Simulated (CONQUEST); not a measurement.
**Energy of InGaAs₂ along an even scaling of the cell**

System: InGaAs₂ (P-4m2, 4 atoms in the cell).
Method: Kohn-Sham DFT of a periodic cell, PBEsol, PseudoDojo NC PBEsol, no spin polarisation (CONQUEST 1.3).

The 7 runs differ only in the geometry, by an even scaling of the cell at fixed fractional positions. The structure derives from a Materials Project entry.

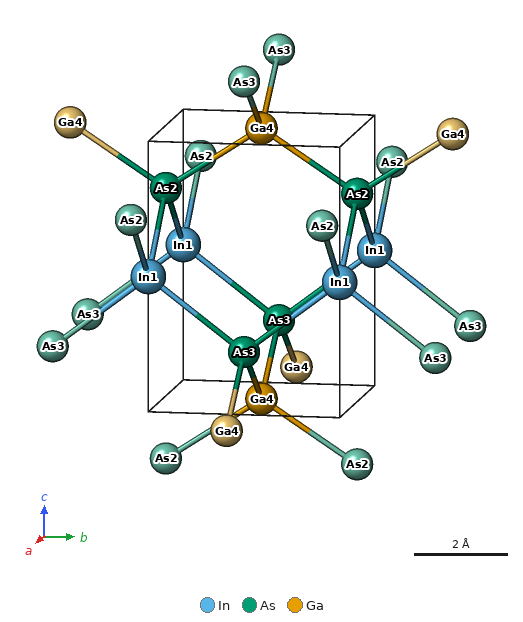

Figure 1. The structure of run 4 (ball-and-stick view of the cell of the calculation, seen slightly off an axis; neighbours outside the cell are drawn fainter; atoms are numbered from 1 in the order of the input).

## Input of run 4
```
IO.Title InGaAs2
IO.Coordinates coords.dat
IO.FractionalAtomicCoords T
IO.Iprint 2
IO.Iprint_init 1
General.NumberOfSpecies 3
General.PseudopotentialType hamann
AtomMove.TypeOfRun static
AtomMove.FullStress T
Grid.PointsAlongX 40
Grid.PointsAlongY 40
Grid.PointsAlongZ 60
DM.SolutionMethod diagon
Diag.MPMesh T
Diag.GammaCentred T
Diag.MPMeshX 6
Diag.MPMeshY 6
Diag.MPMeshZ 5
Diag.kT 0.00183747
minE.SCTolerance 1e-6
SC.MaxIters 100
IO.AtomChargeOutput T
%block ChemicalSpeciesLabel
1 114.820 In
2 74.920 As
3 69.720 Ga
%endblock
```

Command:
```bash
OMP_NUM_THREADS=1 Conquest
```

Lattice vectors (Å) and fractional positions of run 4:
```
   4.225001    0.000000    0.000000
   0.000000    4.225001    0.000000
   0.000000    0.000000    5.962148
In  0.000000  0.000000  0.500000
As  0.500000  0.000000  0.768475
As  0.000000  0.500000  0.231525
Ga  0.500000  0.500000  0.000000
```

Run 5 has the same physical settings and fractional positions; its lattice vectors (Å) are:
```
   4.252982    0.000000    0.000000
   0.000000    4.252982    0.000000
   0.000000    0.000000    6.001634
```

## Results, with one run withheld

```csv
run,volume per atom (Å³),"free energy per atom, from the lowest run given (meV)",pressure (GPa)
1,25.011,2.38,1.54
2,25.543,0.00,0.01
3,26.075,1.82,−1.12
4,26.607,7.26,−2.19
5,27.139,?,?
6,27.671,28.26,−4.08
7,28.203,42.94,−4.74
```

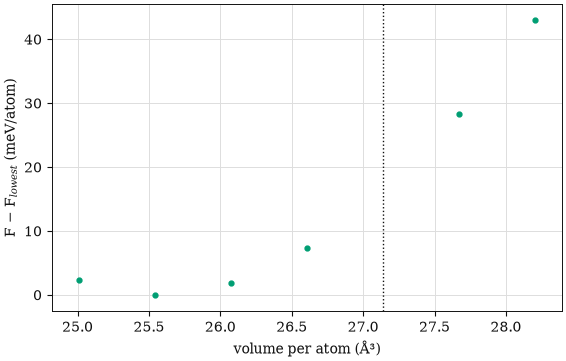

Figure 2. Free energy per atom of the runs given; the dotted line marks run 5.

Estimate the energy of run 5 from the others.

A cubic polynomial in V^(−2/3) (the Birch–Murnaghan form), fitted to the 6 runs given, misses them by at most 0.06 meV per atom. With x = V^(−2/3) − 0.11256 Å⁻², it reads F = 5.6789 − 4294.1 x + 8.1071e+05 x² − 3440.2 x³ (meV per atom). At run 5 it gives 16.24 meV per atom, and the run itself gives 16.15. The slope of the fit gives a pressure −dF/dV of −3.16 GPa there, and the run prints −3.18 GPa. The fit has its minimum at 25.573 Å³ per atom, where V d²F/dV² gives 59.9 GPa. Cell shape and fractional positions are held, so this is the stiffness under even scaling; the relaxed bulk modulus wasn't computed.

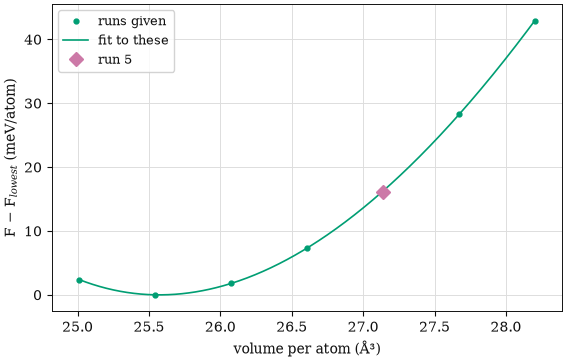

Figure 3. The fit and the withheld run.

## Some lines of the output (run 5)
```
[...]
          DFT Total Energy                 :      -354.504214379542987 Ha
          Free Energy (E-TS)               :      -354.504508074346404 Ha
          DFT Total Energy                 :      -354.504291206228800 Ha
          Free Energy (E-TS)               :      -354.504460036469425 Ha
          DFT Total Energy                 :      -354.504390963924209 Ha
          Free Energy (E-TS)               :      -354.504454447581168 Ha
          DFT Total Energy                 :      -354.504403571172986 Ha
          Free Energy (E-TS)               :      -354.504454221224023 Ha
          DFT Total Energy                 :      -354.504403370438922 Ha
          Free Energy (E-TS)               :      -354.504454597792915 Ha
          DFT Total Energy                 :      -354.504403756611964 Ha
      | Free Energy as E-TS      =      -354.504454597792915 Ha
      |* DFT total energy        =      -354.504403756611964 Ha
    force: Average pressure:     -3.18103874 GPa
```

Notes: With a small basis of atomic orbitals these values can differ much from converged plane-wave results.

Run times: 7 timed runs behind this (PBEsol equation of state) took 54 to 61 s of wall time each (median 58 s), on one thread of AMD EPYC 9R45 (Zen 5). The hosts were shared with other jobs.
